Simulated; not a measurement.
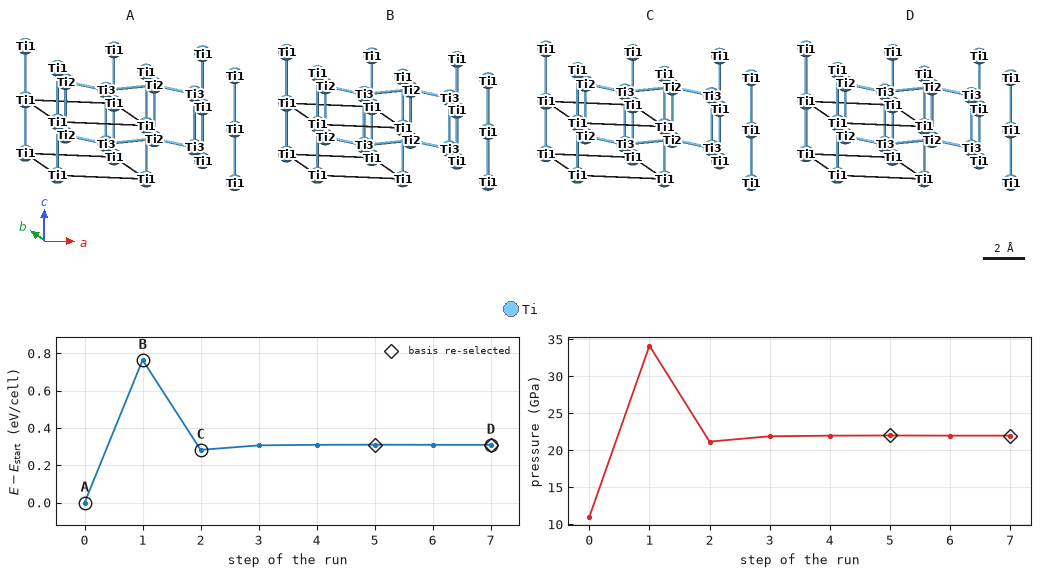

Frames of a relaxation of crystalline Ti (set up in P6/mmm), marked on the history of the run. Style: ball-and-stick. Shown: the cell of the calculation, repeated 2 × 1 × 2 with one cell outlined, slightly off an axis.

Case: relaxed at 22 GPa.

Method: DFT PBE, scalar-relativistic, plane waves, PAW.

Input file:
```yaml
crystal:
  lattice:
    - [4.4548477787, 0.0, 0.0]
    - [-2.2274238893, 3.8580113464, 0.0]
    - [0.0, 0.0, 2.7558768819]
  atoms:
    - { symbol: Ti, position: [0.0, 0.0, 0.0] }
    - { symbol: Ti, position: [0.3333333333, 0.6666666667, 0.5] }
    - { symbol: Ti, position: [0.6666666667, 0.3333333333, 0.5] }
basis:
  ecutwfc: 420
kpoints:
  mp_grid: { grid: [12, 12, 14] }
hamiltonian:
  xc: pbe
scf:
  occupations: { method: fermi_dirac, width: 0.15 }
output:
  forces: true
  stress: true
  eigenvalues: true
relax:
  adjacent_minimum: "off"
  f_tol: 0.001
  max_steps: 60
  cell: { stress_tol: 0.02, p_target: 22.0 }
```

Launched with:
```bash
dft run input.yaml --threads 1 --pin off --max-ram 3072MiB --backend cpu --events-out ev --progress --plain --runs-dir out
```

Q: Describe the path.

A: The atoms keep their places relative to the cell (all moves are under 0.005 Å). Cell: a = b 4.455 → 4.353 Å (−2.3 %), c 2.756 → 2.701 Å (−2.0 %). Volume −6.5 %. Near-neighbour distances that change, for instance: Ti1–Ti2 2.918 → 2.853 Å, Ti2–Ti3 2.572 → 2.513 Å, Ti1–Ti1 2.756 → 2.701 Å. The space group stays P6/mmm (No. 191). The energy rises by 0.310 eV per cell of the calculation in 5 accepted moves (7 points after the start). With the target pressure of 22 GPa, the enthalpy E + pV changes by −0.110 eV per cell of the calculation. All forces vanish by symmetry, so only the cell relaxes. The pressure goes from 11.01 to 22.00 GPa. At 2 points the geometry stayed and the basis and grid were re-selected for the new cell (energy shift of 0.6 meV per cell of the calculation at most each time). The run took 36 s on 1 thread of Intel(R) Xeon(R) 6975P-C (Granite Rapids) (shared host), peak memory 0.48 GiB. Energy changes below include the shifts from bases selected anew. From step 0 to 1: volume −11.9 %, energy +0.765 eV per cell of the calculation. From step 1 to 2: volume +6.7 %, energy −0.482 eV per cell of the calculation. From step 2 to 7: volume −0.4 %, energy +27.1 meV per cell of the calculation.
